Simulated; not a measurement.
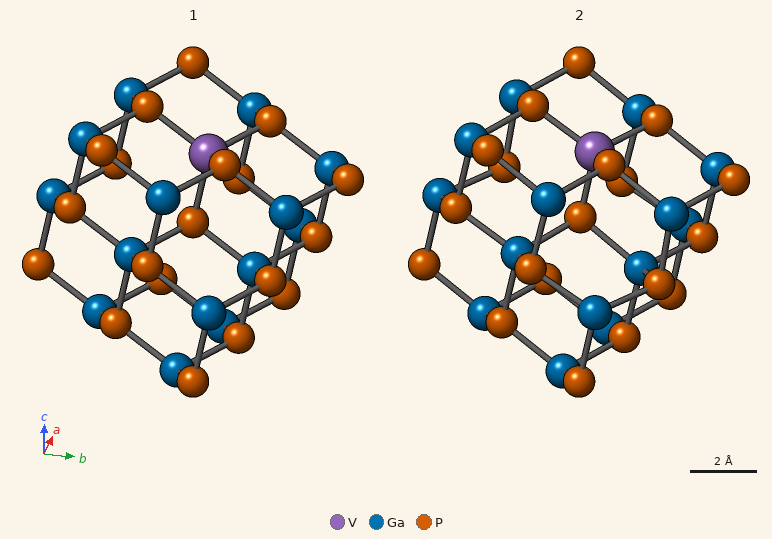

Two geometries of a defect cell of composition VGa6P8, drawn at one scale. One is the start of a relaxation, the other its converged end. A ball-and-stick model of the atoms within 5.8 Å of the atom that moves most (axes of the conventional cell (2 times the calculation's cell)), seen from a free direction. Lengths and directions refer to the drawn axes.

The calculation used an electronic-structure code, DFT PBE, scalar-relativistic, plane waves, PAW. (plane-wave cutoff 420 eV; k-point mesh 2 × 2 × 2; occupations gaussian; smearing width 0.02 eV; collinear spin; atoms relaxed in a fixed cell; force threshold 0.02 eV/Å; at most 60 steps)

### Which one is relaxed?

Structure 2 is the relaxed one. Case: V after trading places with the vacancy, charge +0, atoms relaxed. After 6 accepted moves (7 points after the start) the energy has fallen by 0.276 eV per cell of the calculation. Largest force component: 0.7 eV/Å at the start, 0.0048 eV/Å at the end. 1 step only repeated the SCF at the same geometry. The largest moves, 0.19 Å, are those of P atoms. By element the largest moves are P 0.19 Å, Ga 0.10 Å, V 0.07 Å. The cell stays as it was. Near-neighbour distances that change, for instance: P–V 2.384 → 2.242 Å, Ga–P 2.384 → 2.444 Å, Ga–P 2.384 → 2.410 Å, Ga–P 2.384 → 2.361 Å. Among the angles between lasting bonds that change: P–Ga–P 109.5° → 116.6°, Ga–P–Ga 109.5° → 103.1°, P–V–P 109.5° → 105.0°. The run took 26 s on 4 threads of AMD EPYC 9R45 (Zen 5), with other jobs on the host, peak memory 1.3 GiB.

Limits of the set-up: the k-point mesh may be coarse for a cell with partly filled bands; the periodic images lie only 7.8 Å apart, so the values are limited by the cell's size.
